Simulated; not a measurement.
Rh

Input file:

```
crystal:
  lattice:
    - [2.7036431835, 0.0, 0.0]
    - [-1.3518215917, 2.3414236797, 0.0]
    - [0.0, 0.0, 4.3486172221]
  atoms:
    - { symbol: Rh, position: [0.6666666667, 0.3333333333, 0.75] }
    - { symbol: Rh, position: [0.3333333333, 0.6666666667, 0.25] }
basis:
  ecutwfc: 500
kpoints:
  mp_grid: { grid: [18, 18, 10] }
  band_path:
    path:
      - [[0.0, 0.0, 0.0], [0.5, 0.0, 0.0], [0.33333333, 0.33333333, 0.0], [0.0, 0.0, 0.0], [0.0, 0.0, 0.5], [0.5, 0.0, 0.5], [0.33333333, 0.33333333, 0.5], [0.0, 0.0, 0.5]]
      - [[0.5, 0.0, 0.5], [0.5, 0.0, 0.0]]
      - [[0.33333333, 0.33333333, 0.5], [0.33333333, 0.33333333, 0.0]]
    npoints: 14
hamiltonian:
  xc: r2scan
scf:
  occupations: { method: gaussian, width: 0.1 }
  n_extra_bands: 6
output:
  forces: true
  stress: true
  eigenvalues: true
  populations: true
  dos: { projected: true, de: 0.02, nscf_kmesh: { grid: [27, 27, 15] } }
  bader: true
  write_density: true
  write_potential: true
  elf: true
  volumetric_format: npy
```

Run with:

```sh
dft run input.yaml --threads 1 --pin off --max-ram 2560MiB --backend cpu --events-out ev --progress --plain --runs-dir out
```

Below, planes, directions and counts refer to the conventional cell (a = 2.70 Å, b = 2.70 Å, c = 4.35 Å, α = 90.00°, β = 90.00°, γ = 120.00°).

Space group P6₃/mmc; a structure from a database of computed crystals, not necessarily the ambient phase; computed without spin polarisation.

The calculation used an electronic-structure code, DFT r2SCAN, scalar-relativistic, plane waves, PAW.

Predict the valence pseudo-density and electron localisation function between the atoms.

Rh–Rh (2.70 Å): ρ at the midpoint is about 0.36 e/Å³; the ELF is about 0.25 at the midpoint; no localised pair shows between them.

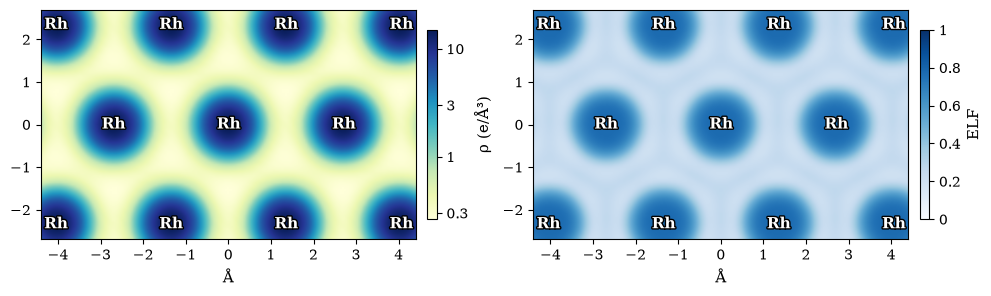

Computed valence pseudo-density and electron localisation function on the (001) plane of the conventional cell, in this order. 

Core electrons are frozen (PAW), and the valence fields are smoothed inside the atomic spheres.

Time and hardware: the r2SCAN single point behind this (2 atoms in its input) took 46 s of wall time on one thread of Intel Xeon Platinum 8375C (Ice Lake), with a peak memory of 0.6 GiB. The host was shared with other jobs. The program was a development build.
